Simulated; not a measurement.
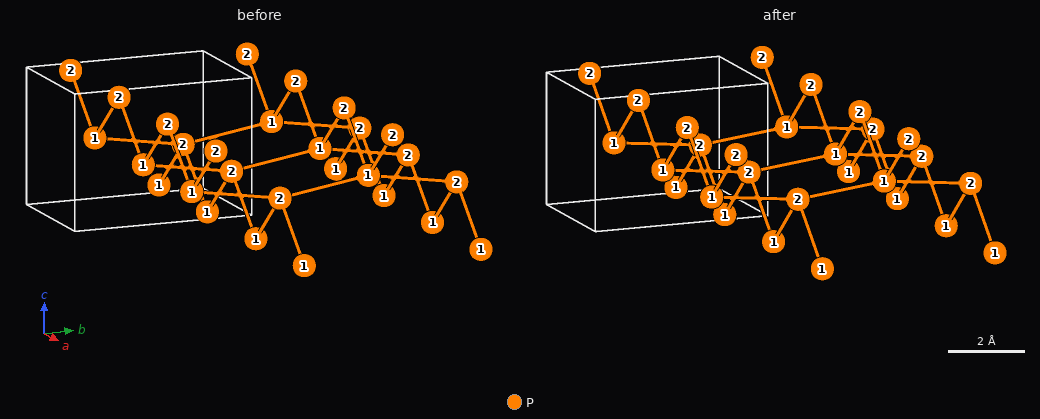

The structure of crystalline P (built on the database_74 type) before (left) and after (right) a relaxation, at one scale.

Style: ball-and-stick. Shown: the conventional cell (2 times the calculation's cell), repeated 3 × 2 × 1 with one cell outlined, slightly off an axis. Lengths and directions refer to the drawn axes.

Case: structure listed in a database for this formula (Imma, No. 74).

Level of theory: DFT PBEsol, scalar-relativistic, plane waves, PAW. Settings: plane-wave cutoff 420 eV; k-point mesh 22 × 22 × 22; occupations gaussian; smearing width 0.1 eV; no spin polarisation; cell and atoms relaxed; force threshold 0.01 eV/Å; at most 80 steps.

> Summarise the run.

The run was cut off at its time limit before it had confirmed the relaxation, so the last structure need not be the relaxed one. The largest moves relative to the cell, 0.053 Å, are those of P1 and P2. P1 goes along −c. The drawn cell changes as follows: a 3.383 → 3.410 Å (+0.8 %), b 5.030 → 4.915 Å (−2.3 %), c 3.718 → 3.581 Å (−3.7 %); the volume changes by −5.1 %. Some distances before and after: P1–P2 2.546 → 2.473 Å, P1–P2 (another image) 2.236 → 2.281 Å. Bond angles that change, for instance: P2–P1–P2 162.1° → 167.2°. The space group stays Imma (No. 74). The energy falls by 13.9 meV per atom in 2 geometry steps. Largest force component: 0.41 eV/Å at the start, 0.011 eV/Å at the end. Pressure: −0.76 GPa at the start and 0.00 GPa at the end. The run took roughly 2.4 core-minutes on a shared host.
